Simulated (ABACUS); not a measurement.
# RbBr (Pm-3m) in ABACUS: equation of state

How stiff is RbBr in PBE, and what volume does it want? The cell is scaled to several volumes.

All numbers are computed with ABACUS 3.10.1; they aren't measurements. Logs are shortened: lines on timing, memory, paths and dates and some standing lists are left out, and cuts for length are marked.

**1. The structure**

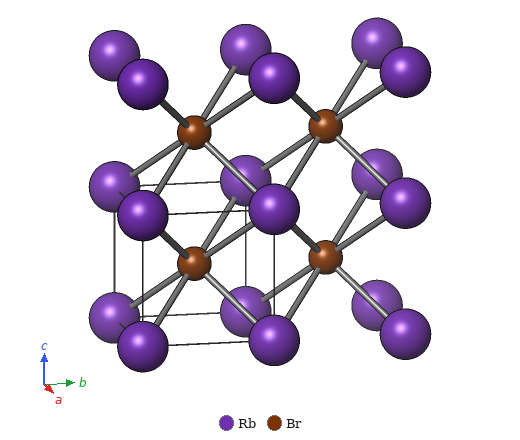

The structure, seen slightly off an axis (rubidium purple, bromine brown).

The cell comes from a database or a generator and needn't be the stable form of this composition.

**2. Equation of state, PBE, 33.01 Å³/atom (volume scaled by 0.94)**

Contents of INPUT:

```
INPUT_PARAMETERS
suffix              RbBr
calculation         scf
basis_type          pw
pseudo_dir          ./
symmetry            1
dft_functional      pbe
ecutwfc             47
pseudo_rcut         10
nspin               1
nbands              12
ks_solver           dav
smearing_method     fd
smearing_sigma      0.00367493
scf_thr             1e-08
scf_nmax            100
mixing_type         broyden
mixing_beta         0.7
cal_force           1
cal_stress          1
kpar                4
```

Contents of STRU:

```
ATOMIC_SPECIES
Rb 85.4678 Rb.upf
Br 79.9040 Br.upf

LATTICE_CONSTANT
1.8897261246

LATTICE_VECTORS
4.0418480066 0.0000000000 0.0000000000
0.0000000000 4.0418480066 0.0000000000
0.0000000000 0.0000000000 4.0418480066

ATOMIC_POSITIONS
Direct

Rb
0.0
1
0.0000000000 0.0000000000 0.0000000000 1 1 1

Br
0.0
1
0.5000000000 0.5000000000 0.5000000000 1 1 1
```

Contents of KPT:

```
K_POINTS
0
Gamma
7 7 7 0 0 0
```

Potentials or basis: PseudoDojo NC SR 0.4.1 PBE standard, plane waves.

Command:

```bash
$ OMP_NUM_THREADS=1 mpirun -np 4 abacus > log
```

running log:

```text
ABACUS v3.10.1

               Atomic-orbital Based Ab-initio Computation at UStc

 ------------------------------------------------------------------------------------

 READING GENERAL INFORMATION
                           global_out_dir = OUT.RbBr/
                           global_in_card = INPUT
                               pseudo_dir = ./
                              orbital_dir =
                                    DSIZE = 4
                                    GSIZE = 1

 READING UNITCELL INFORMATION
                                    ntype = 2
                  lattice constant (Bohr) = 1.88973
              lattice constant (Angstrom) = 1

 READING ATOM TYPE 1
                               atom label = Rb
                      L=0, number of zeta = 1
                      L=1, number of zeta = 1
                      L=2, number of zeta = 1
             number of atom for this type = 1

 READING ATOM TYPE 2
                               atom label = Br
                      L=0, number of zeta = 1
                      L=1, number of zeta = 1
                      L=2, number of zeta = 1
             number of atom for this type = 1

                        TOTAL ATOM NUMBER = 2
DIRECT COORDINATES
    atom                   x                   y                   z     mag                  vx                  vy                  vz
taud_Rb1            0.0000000000        0.0000000000        0.0000000000  0.0000        0.0000000000        0.0000000000        0.0000000000
taud_Br1            0.5000000000        0.5000000000        0.5000000000  0.0000        0.0000000000        0.0000000000        0.0000000000

                          Volume (Bohr^3) = 445.591
                             Volume (A^3) = 66.0297

 Lattice vectors: (Cartesian coordinate: in unit of a_0)
             +4.04185                  +0                  +0
                   +0            +4.04185                  +0
                   +0                  +0            +4.04185
 Reciprocal vectors: (Cartesian coordinate: in unit of 2 pi/a_0)
            +0.247412                  -0                  +0
                   -0           +0.247412                  -0
                   +0                  -0           +0.247412
 The esolver type has been set to : ksdft_pw

                PAO radial cut off (Bohr) = 10

 Read in pseudopotential file is Rb.upf
                     pseudopotential type = NC
          exchange-correlation functional = PBE
                 nonlocal core correction = 1
                        valence electrons = 9
                                     lmax = 2
                           number of zeta = 3
                     number of projectors = 6
                           L of projector = 0
[... 5 lines left out ...]
                PAO radial cut off (Bohr) = 10

 Read in pseudopotential file is Br.upf
                     pseudopotential type = NC
          exchange-correlation functional = PBE
                 nonlocal core correction = 1
                        valence electrons = 7
                                     lmax = 2
                           number of zeta = 2
                     number of projectors = 6
                           L of projector = 0
                           L of projector = 0
                           L of projector = 1
                           L of projector = 1
                           L of projector = 2
                           L of projector = 2
     initial pseudo atomic orbital number = 9

 SETUP THE ELECTRONS NUMBER
            electron number of element Rb = 9
      total electron number of element Rb = 9
            electron number of element Br = 7
      total electron number of element Br = 7
            AUTOSET number of electrons:  = 16
                           occupied bands = 8
                                   NBANDS = 12
                                   NLOCAL = 18

%%%%%%%%%%%%%%%%%%%%%%%%%%%%%%%%%%%%%%%%%%%%%%%%%%%%%%%%%%%%%%%%%%%%%%%%%%%%%%%%%%%%%%%%%%%%%%%%%%%%%%%%%%
 Warning: the number of valence electrons in pseudopotential > 1 for Rb: [Kr] 5s1
 Pseudopotentials with additional electrons can yield (more) accurate outcomes, but may be less efficient.
 If you're confident that your chosen pseudopotential is appropriate, you can safely ignore this warning.
%%%%%%%%%%%%%%%%%%%%%%%%%%%%%%%%%%%%%%%%%%%%%%%%%%%%%%%%%%%%%%%%%%%%%%%%%%%%%%%%%%%%%%%%%%%%%%%%%%%%%%%%%%

 SETUP THE PLANE WAVE BASIS
 energy cutoff for charge/potential (unit:Ry) = 188
            fft grid for charge/potential = [ 36, 36, 36 ]
                        fft grid division = [ 1, 1, 1 ]
        big fft grid for charge/potential = [ 36, 36, 36 ]
                                     nbxx = 46656
                                     nrxx = 46656

 SETUP PLANE WAVES FOR CHARGE/POTENTIAL
                    number of plane waves = 19381
                         number of sticks = 877

 PARALLEL PW FOR CHARGE/POTENTIAL
     PROC   COLUMNS(POT)             PW
        1            877          19381
 --------------- sum -------------------
[... 54 lines left out ...]
                                    ibrav = 1
                       right hand lattice = 1
                        ROTATION MATRICES = 48
                               nkstot_ibz = 20
K-POINTS REDUCTION ACCORDING TO SYMMETRY
     IBZ    DIRECT_X    DIRECT_Y    DIRECT_Z  WEIGHT  ibz2bz
       1  0.00000000  0.00000000  0.00000000  0.0029       0
       2  0.14285714  0.00000000  0.00000000  0.0175       1
       3  0.28571429  0.00000000  0.00000000  0.0175       2
       4  0.42857143  0.00000000  0.00000000  0.0175       3
       5  0.14285714  0.14285714  0.00000000  0.0350       8
       6  0.28571429  0.14285714  0.00000000  0.0700       9
[... 12 lines left out ...]
      19  0.42857143  0.28571429  0.42857143  0.0700     122
      20  0.42857143  0.42857143  0.42857143  0.0233     171

                               nkstot now = 20
[... K-POINTS DIRECT COORDINATES: 20 rows ...]

           k-point number in this process = 5
       minimum distributed K point number = 5
[... stars of the k points ...]

[... K-POINTS CARTESIAN COORDINATES: 5 rows ...]

[... K-POINTS DIRECT COORDINATES: 5 rows ...]

 SETUP PLANE WAVES FOR WAVE FUNCTIONS
     energy cutoff for wavefunc (unit:Ry) = 47
              fft grid for wave functions = [ 36, 36, 36 ]
                    number of plane waves = 2801
                         number of sticks = 241

 PARALLEL PW FOR WAVE FUNCTIONS
     PROC   COLUMNS(POT)             PW
        1            241           2801
 --------------- sum -------------------
        1            241           2801

 SETUP NONLOCAL PSEUDOPOTENTIALS IN PLANE WAVE BASIS
 Rb non-local projectors:
 projector 1 L=0
 projector 2 L=0
 projector 3 L=1
 projector 4 L=1
 projector 5 L=2
 projector 6 L=2
 Br non-local projectors:
 projector 1 L=0
 projector 2 L=0
 projector 3 L=1
 projector 4 L=1
 projector 5 L=2
 projector 6 L=2
      TOTAL NUMBER OF NONLOCAL PROJECTORS = 36

 Init Non-Local PseudoPotential table :
 Init Non-Local-Pseudopotential done.

                                     npwx = 2469

 Make real space PAO into reciprocal space.
       max mesh points in Pseudopotential = 1001
     dq(describe PAO in reciprocal space) = 0.01
                                    max q = 827

 number of pseudo atomic orbitals for Rb is 3
WARNING: norm of atomic wavefunction # 3 of atomic type Rb is 0.987539, renormalized

 number of pseudo atomic orbitals for Br is 2
WARNING: norm of atomic wavefunction # 2 of atomic type Br is 0.999998, renormalized

 -------------------------------------------
 SELF-CONSISTENT
 -------------------------------------------
                                 init_chg = atomic

 PW ALGORITHM --------------- ION=   1  ELEC=   1--------------------------------
 Notice: Threshold on eigenvalues was too large.
 hsover_error=0.16 > DRHO=0.0533353
 Origin diag ethr = 0.01
 New diag ethr = 0.000333346

 Density error is 0.0519053770654
                          Error Threshold = 0.000333345636075
----------------------------------------------------------
     Energy           Rydberg                 eV
----------------------------------------------------------
 E_KohnSham     -85.8562273223       -1168.1339003660
 E_Harris       -85.8089919065       -1167.4912295640
 E_Fermi        0.3712470009         5.0510745778
----------------------------------------------------------
[... 51 lines left out ...]
 Density error is 1.80066977286e-09
                          Error Threshold = 1.54920036465e-09
----------------------------------------------------------
     Energy           Rydberg                 eV
----------------------------------------------------------
 E_KohnSham     -85.8673166470       -1168.2847783699
 E_KS(sigma->0) -85.8673166470       -1168.2847783699
 E_Harris       -85.8672193096       -1168.2834540259
 E_band         -5.9980643042        -81.6078515078
 E_one_elec     -11.4280694367       -155.4868614792
 E_Hartree      11.6904119042        159.0562138641
 E_xc           -24.6091720379       -334.8249627775
 E_Ewald        -61.5204870766       -837.0291679772
 E_entropy(-TS) -0.0000000000        -0.0000000000
 E_descf        0.0000000000         0.0000000000
 E_exx          0.0000000000         0.0000000000
 E_Fermi        0.3451612945         4.6961603338
----------------------------------------------------------

 charge density convergence is achieved
 final etot is -1168.2847784 eV
 EFERMI = 4.6961603338 eV

 STATE ENERGY(eV) AND OCCUPATIONS    NSPIN == 1
 1/5 kpoint (Cartesian) = 0.0000 0.0000 0.0000 (2469 pws)
       1       -21.7020     0.00583090
       2       -9.40252     0.00583090
       3       -5.66866     0.00583090
       4       -5.66866     0.00583090
       5       -5.66866     0.00583090
       6        3.17164     0.00583090
       7        3.17164     0.00583090
       8        3.17164     0.00583090
       9        7.63020    1.90990e-28
      10        8.83372    6.71960e-39
      11        8.83372    6.71960e-39
      12        13.4289    8.20969e-79
[... 43 lines left out ...]
 5/5 kpoint (Cartesian) = 0.035345 0.035345 0.0000 (2428 pws)
       1       -21.6920      0.0699708
       2       -9.39566      0.0699708
       3       -5.74131      0.0699708
       4       -5.65417      0.0699708
       5       -5.64692      0.0699708
       6        2.62813      0.0699708
       7        2.92339      0.0699708
       8        3.14620      0.0699708
       9        8.57549    1.41094e-35
      10        9.29897    7.33589e-42
      11        9.63739    8.43227e-45
      12        12.8700    7.04699e-73

------------------------------------------------------------------------------------------
 TOTAL-FORCE (eV/Angstrom)
------------------------------------------------------------------------------------------
                       Rb1         0.0000000000         0.0000000000         0.0000000000
                       Br1         0.0000000000         0.0000000000         0.0000000000
------------------------------------------------------------------------------------------

----------------------------------------------------------------
 TOTAL-STRESS (KBAR)
----------------------------------------------------------------
        20.6540077649        -0.0000000000        -0.0000000000
         0.0000000000        20.6540077649         0.0000000000
        -0.0000000000        -0.0000000000        20.6540077649
----------------------------------------------------------------
 TOTAL-PRESSURE: 20.654008 KBAR

 --------------------------------------------
 !FINAL_ETOT_IS -1168.2847783699469346 eV
 --------------------------------------------
```

It took 2.6 s on 4 MPI ranks of Intel Xeon Platinum 8488C (Sapphire Rapids), shared host; peak memory 0.28 GiB.

What came out:

| Property | Result |
| --- | --- |
| Free energy | -1168.2848 eV |
| Pressure | 2.1 GPa |
| Band gap on the k mesh | 4.33 eV, indirect (least direct gap 4.46 eV) |

Caveat: an odd mesh through Γ misses points on the zone boundary, where band edges often lie.

[end of part 1 of 2]
